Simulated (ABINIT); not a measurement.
# Geometry relaxation of NbAl3 (part 3 of 3)

Continued. System: NbAl3 (I4/mmm, 4 atoms in the cell). Method: Kohn-Sham DFT of a periodic cell, LDA, JTH PAW LDA v2.0, no spin polarisation (ABINIT 10.8.3); cutoff 435.38 eV, 10×10×10 k-mesh, fermi-dirac of 0.05 eV. The structure derives from a Materials Project entry.

Geometry of the input (Å; fractional positions):
```
-1.9170  1.9170  4.2925
1.9170  -1.9170  4.2925
1.9170  1.9170  -4.2925
Nb 0.0000  0.0000  0.0000
Al 0.2500  0.7500  0.5000
Al 0.7500  0.2500  0.5000
Al 0.5000  0.5000  0.0000
```

## Trajectory as extended XYZ, continued
```
4
Lattice="-1.8955 1.8955 4.2534 1.8955 -1.8955 4.2534 1.8955 1.8955 -4.2534" Properties=species:S:1:pos:R:3:forces:R:3 step=2 energy=-1746.40123
Nb    0.0000    0.0000    0.0000    0.0000   0.0000   0.0000
Al    1.8955    0.0000    2.1267    0.0000   0.0000   0.0000
Al    0.0000    1.8955    2.1267    0.0000   0.0000   0.0000
Al    0.0000    0.0000    4.2534    0.0000   0.0000   0.0000
4
Lattice="-1.8960 1.8960 4.2544 1.8960 -1.8960 4.2544 1.8960 1.8960 -4.2544" Properties=species:S:1:pos:R:3:forces:R:3 step=3 energy=-1746.40124
Nb    0.0000    0.0000    0.0000    0.0000   0.0000   0.0000
Al    1.8960    0.0000    2.1272    0.0000   0.0000   0.0000
Al    0.0000    1.8960    2.1272    0.0000   0.0000   0.0000
Al    0.0000    0.0000    4.2544    0.0000   0.0000   0.0000
```

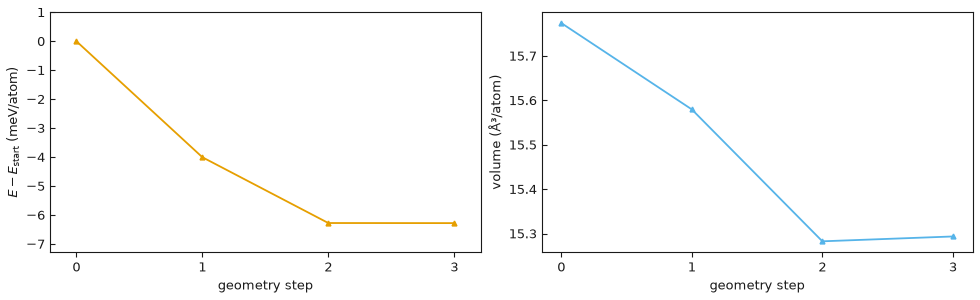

Progress of the relaxation, step by step (steps are counted from 0).

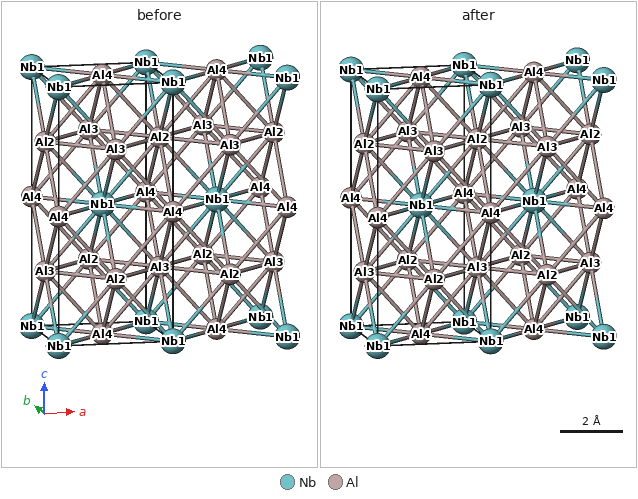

Before (left) and after (right) the relaxation, at one scale (ball-and-stick view of the cell 2 times as large as that of the calculation, set on its symmetry axes, repeated 2 × 1 × 1, seen slightly off an axis). No atom moves by more than 0.005 Å relative to the cell. The volume changes by −3.0 %, with a = b 3.834 → 3.792 Å (−1.1 %), c 8.585 → 8.509 Å (−0.9 %). Among the contacts that change: Nb1–Al4 2.711 → 2.681 Å, Al2–Al3 2.711 → 2.681 Å, Nb1–Al2 2.878 → 2.850 Å, Al2–Al4 2.878 → 2.850 Å. The space group stays I4/mmm (No. 139). The energy falls by 6.3 meV per atom in 3 geometry steps. All forces vanish by symmetry, so only the cell relaxes. (Atoms are counted from 1 in the order of the input.)

Run time: the LDA cell relaxation behind this (4 atoms in its input) needed 5.4 min of wall time on one thread of Arm Neoverse V2. The command was `abinit run.abi > log 2>&1`. The host was shared with other jobs, which can slow a run.
